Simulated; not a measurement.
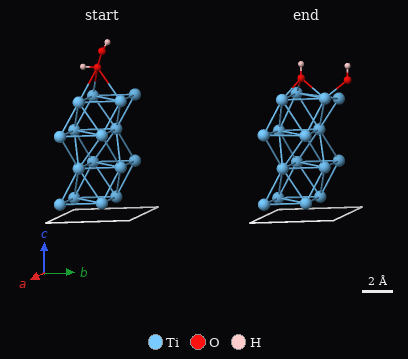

The structure of a slab of composition Ti₈HO (cut from the P6_3/mmc phase) before (left) and after (right) a constrained relaxation, at one scale.

A ball-and-stick model of the cell of the calculation, outlined in the plane, without the vacuum (origin shifted), seen slightly off an axis.

Case: 1 H2O2 a cell, donor, over a hollow Ti-Ti-Ti site. The slab is the (0 0 1) face of Ti with H2O2 on it. 8 atoms are held fixed.

Theory: DFT PBE+D3(BJ), scalar-relativistic, plane waves, PAW.

Input
```yaml
crystal:
  lattice:
    - [5.772929951, 0.0, 0.0]
    - [-2.8864649755, 4.9995039918, 0.0]
    - [0.0, 0.0, 26.542623473]
  atoms:
    - { symbol: Ti, position: [0.3333333333, 0.1666666667, 0.3014020075] }
    - { symbol: Ti, position: [0.3333333333, 0.6666666667, 0.3014020075] }
    - { symbol: Ti, position: [0.8333333333, 0.1666666667, 0.3014020075] }
    - { symbol: Ti, position: [0.8333333333, 0.6666666667, 0.3014020075] }
    - { symbol: Ti, position: [0.1666666667, 0.3333333333, 0.3875668571] }
    - { symbol: Ti, position: [0.1666666667, 0.8333333333, 0.3875668571] }
    - { symbol: Ti, position: [0.6666666667, 0.3333333333, 0.3875668571] }
    - { symbol: Ti, position: [0.6666666667, 0.8333333333, 0.3875668571] }
    - { symbol: Ti, position: [0.3333333333, 0.1666666667, 0.4769465527] }
    - { symbol: Ti, position: [0.3333333333, 0.6666666667, 0.4769465527] }
    - { symbol: Ti, position: [0.8333333333, 0.1666666667, 0.4769465527] }
    - { symbol: Ti, position: [0.8333333333, 0.6666666667, 0.4769465527] }
    - { symbol: Ti, position: [0.1666666667, 0.3333333333, 0.5588849364] }
    - { symbol: Ti, position: [0.1666666667, 0.8333333333, 0.5588849364] }
    - { symbol: Ti, position: [0.6666666667, 0.3333333333, 0.5588849364] }
    - { symbol: Ti, position: [0.6666666667, 0.8333333333, 0.5588849364] }
    - { symbol: O, position: [0.1019539268, 0.0886419117, 0.6875346158] }
    - { symbol: O, position: [0.0, 0.0, 0.6425239935] }
    - { symbol: H, position: [-0.038349086, 0.1057529585, 0.705874928] }
    - { symbol: H, position: [-0.0636206051, -0.1943920906, 0.6435562954] }
basis:
  ecutwfc: 420
kpoints:
  mp_grid: { grid: [4, 4, 1] }
hamiltonian:
  xc: pbe
  dispersion: d3bj
scf:
  occupations: { method: gaussian, width: 0.1 }
output:
  forces: true
  eigenvalues: true
  write_density: true
  write_potential: true
  elf: true
  volumetric_format: npy
relax:
  adjacent_minimum: "off"
  f_tol: 0.04
  max_steps: 100
  constraints: [{ sites: [0, 1, 2, 3, 4, 5, 6, 7] }]
efield:
  axis: 3
  dipole_correction: true
  ramp_width: 0.04
```

Command:
```bash
dft run input.yaml --threads 4 --pin off --max-ram 10240MiB --backend cpu --events-out ev --progress --plain --runs-dir out
```

Summarise the run.

The energy falls by 8.219 eV per cell of the calculation in 27 geometry steps. Largest force component left free by the constraints: 5.4 eV/Å at the start, 0.011 eV/Å at the end. The atom that moves furthest is O17 (3.44 Å at 57° to the normal (−c side)). By element the largest moves are O 3.44 Å, H 3.15 Å, Ti 0.28 Å. The cell doesn't change. Among the contacts that change: Ti14–O17 5.355 → 2.135 Å, Ti16–O17 5.173 → 2.136 Å, O17–O18 1.317 → 3.336 Å, Ti13–O17 3.642 → 2.137 Å. New near contacts form, among them: Ti13–O17 (3.64 → 2.14 Å), Ti14–O17 (5.35 → 2.14 Å), Ti16–O17 (5.17 → 2.14 Å). Near contacts open, among them: O17–O18 (1.32 → 3.34 Å). Bond angles that change, for instance: Ti14–O18–H20 68.0° → 127.4°, Ti16–O18–H20 80.2° → 127.5°, Ti13–O18–Ti14 62.7° → 86.7°. The run may lie on a higher electronic state than the lowest, so the end point isn't shown to be the ground-state structure.

Limits of the set-up: the periodic images lie only 5.8 Å apart, so the values are limited by the cell's size.

Run time: the PBE+D3(BJ) relaxation behind this (20 atoms in its input) took 14 min (wall time) on 4 threads of Intel Xeon Platinum 8375C (Ice Lake), with a peak memory of 2.4 GiB. The host was shared with other jobs. The program was a development build.
